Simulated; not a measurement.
Input of the run:

```
crystal:
  lattice:
    - [3.857, 0.0, 0.0]
    - [0.0, 3.857, 0.0]
    - [0.0, 0.0, 3.857]
  atoms:
    - { symbol: Nb, position: [0.0, 0.0, 0.0] }
    - { symbol: Rh, position: [0.0, 0.5, 0.5] }
    - { symbol: Rh, position: [0.5, 0.0, 0.5] }
    - { symbol: Rh, position: [0.5, 0.5, 0.0] }
kpoints:
  mp_grid: { grid: [9, 9, 9] }
  band_path:
    path:
      - [0.0, 0.0, 0.0]
      - [0.0, 0.5, 0.0]
      - [0.5, 0.5, 0.0]
      - [0.0, 0.0, 0.0]
      - [0.5, 0.5, 0.5]
      - [0.0, 0.5, 0.0]
      - [0.5, 0.5, 0.5]
      - [0.5, 0.5, 0.0]
    npoints: 8
scf:
  occupations: { method: fermi_dirac, width: 0.05 }
hamiltonian:
  xc: pbe
  pseudopotentials: { kind: paw }
output:
  forces: true
  stress: true
  eigenvalues: true
  efg: { contact_densities: true }
  populations: true
  bader: true
  dos: { projected: true, de: 0.2, e_range: [-14, 8] }
```

What will the band structure and density of states look like? The path is Γ–X–M–Γ–R–X–R–M.

A metal: 5 bands cross the Fermi level along this path. Bands cross the Fermi level on every line of the path. At X the nearest levels lie 0.23 eV below and 0.45 eV above the Fermi level. The density of states at the Fermi level is about 2.4 per eV and cell (mean within 0.25 eV), or 0.59 per atom.

The cell is at 7 GPa in this functional.

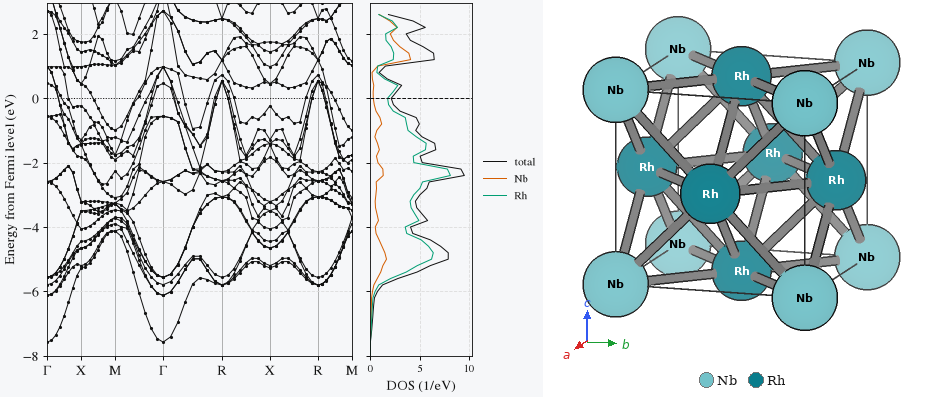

Band structure and density of states, beside the structure. Energies are counted from the Fermi level. The path runs straight from each named point to the next. The partial curves are projected on Löwdin-orthogonalised atomic shells.

Figure made from data computed with an electronic-structure code.

Cost: the run behind this (4 atoms in its input) took 20 s (wall time) on one thread (processor not recorded). The program was a development build.
